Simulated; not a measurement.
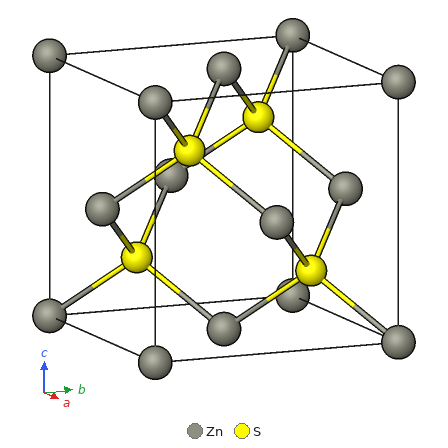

System: ZnS, space group F-43m (No. 216). The picture shows the conventional cell.

Structure:
```cif
data_structure
_symmetry_space_group_name_H-M 'P 1'
_symmetry_Int_Tables_number 1
_cell_length_a 3.8250
_cell_length_b 3.8250
_cell_length_c 3.8250
_cell_angle_alpha 60.000
_cell_angle_beta 60.000
_cell_angle_gamma 60.000
_cell_volume 39.57
loop_
_atom_site_label
_atom_site_type_symbol
_atom_site_fract_x
_atom_site_fract_y
_atom_site_fract_z
_atom_site_occupancy
Zn1 Zn 0.00000 0.00000 0.00000 1
S1 S 0.75000 0.75000 0.75000 1
```

Input of one of the runs behind the figure:
```
crystal:
  lattice:
    - [0.0, 2.6864974396, 2.6864974396]
    - [2.6864974396, 0.0, 2.6864974396]
    - [2.6864974396, 2.6864974396, 0.0]
  atoms:
    - { symbol: Zn, position: [0.0, 0.0, 0.0] }
    - { symbol: S, position: [0.75, 0.75, 0.75] }
kpoints:
  mp_grid: { grid: [8, 8, 8] }
scf:
  occupations: { method: fermi_dirac, width: 0.01 }
hamiltonian:
  xc: pbe
  pseudopotentials: { kind: paw }
output:
  forces: true
  stress: true
  eigenvalues: true
  efg: { contact_densities: true }
```

Command:
```bash
dft run input.yaml --threads 1 --pin off --max-ram 3072MiB --backend cpu --events-out ev --progress --plain --runs-dir out
```

Calculation: periodic Kohn-Sham DFT of a crystal at fixed atoms, scaled to the stated factor times the given cell; pressure positive in compression. Level: PBE.

| setting | value |
| --- | --- |
| method | frozen-core PAW |
| relativity | scalar |
| k mesh | 8×8×8 |
| occupations | Fermi–Dirac |
| smearing width | 0.01 eV |
| wave cutoff | 420 eV |
| PAW set | soft_2 |

V(given) is 19.79 Å³/atom.

What does the calculation give for the pressure against V/V(given)? The V/V(given) takes the values 0.940, 0.950, 0.960, 0.980, 0.990, 1.025, 1.050.

The pressure falls from 6.724 GPa at V/V(given) 0.940 to −1.940 GPa at 1.050, and changes sign near 1.020. The volume at zero pressure from a fit of the pressures is 20.2 Å³/atom. The bulk modulus from that fit is 69.5 GPa.

| V/V(given) | pressure (GPa) |
| --- | --- |
| 0.940 | 6.724 |
| 0.950 | 5.708 |
| 0.960 | 4.746 |
| 0.980 | 2.970 |
| 0.990 | 2.152 |
| 1.025 | −0.393 |
| 1.050 | −1.940 |

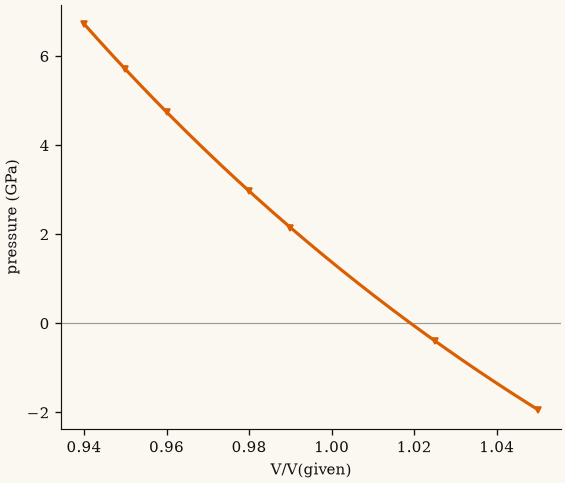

Run times: 7 timed runs behind this (inputs of 2 atoms) needed 2.6 to 3.3 s of wall time each (median 2.7 s), on one thread of Arm Neoverse V2. The hosts were shared with other jobs. The program was a development build.
